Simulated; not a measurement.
Given this structure:

```
Pt Zn
1.0
     3.91343    0.00000    0.00000
     0.00000    3.85960    0.00000
     0.00000    0.00000    3.85960
Pt Zn
3 1
Direct
  0.00000 0.50000 0.50000
  0.50000 0.00000 0.50000
  0.50000 0.50000 0.00000
  0.00000 0.00000 0.00000
```

Question: Characterise the structure given above.

Answer: The material is ZnPt$_{3}$. Strictly the space group is P4/mmm (No. 123, within 0.01 Å). It is a distorted form of a primitive cubic structure, space group Pm-3m (No. 221) within 0.25 Å: Cu₃Au (L1₂) type. In the cell are 1 Zn, 3 Pt, which makes 1 formula unit. About every Pt there are eight Pt and four Zn in a cuboctahedral arrangement (2.73 to 2.75 Å to Pt, 2.73 to 2.75 Å to Zn). Around each Zn lie twelve Pt in a cuboctahedral arrangement at 2.73 to 2.75 Å. The bonds build a three-dimensional framework.

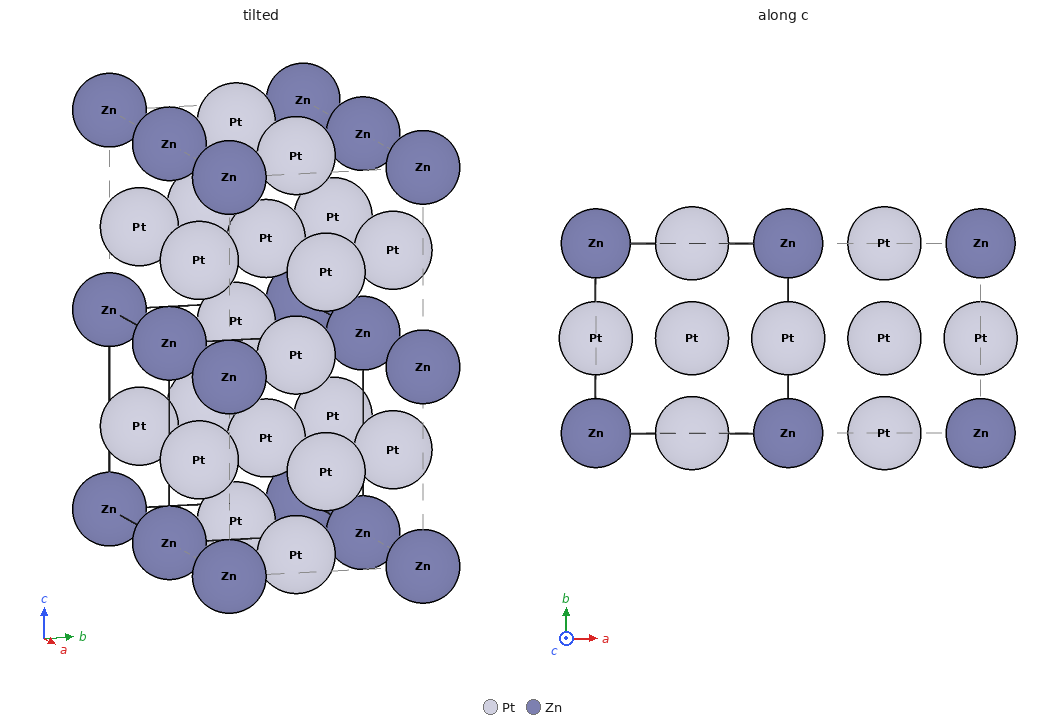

Spheres-only drawing of the structure, looking slightly off an axis and along the c axis. A 2×1×2 array of cells is drawn; the unit cell has the solid edges.

The initial geometry was a structure based on an entry of the Crystallography Open Database. It was relaxed with DFT PBEsol, scalar-relativistic, plane waves, PAW under a constraint or pressure on the cell, so some stress remains.

Run time: the PBEsol cell relaxation behind this (4 atoms in its input) took 2.3 min on one thread of Arm Neoverse V2, with a peak memory of 0.71 GiB. The command was `dft run input.yaml --threads 1 --pin off --max-ram 2560MiB --backend cpu --events-out ev --progress --plain --runs-dir out`. The host was shared with other jobs. The program was a development build.
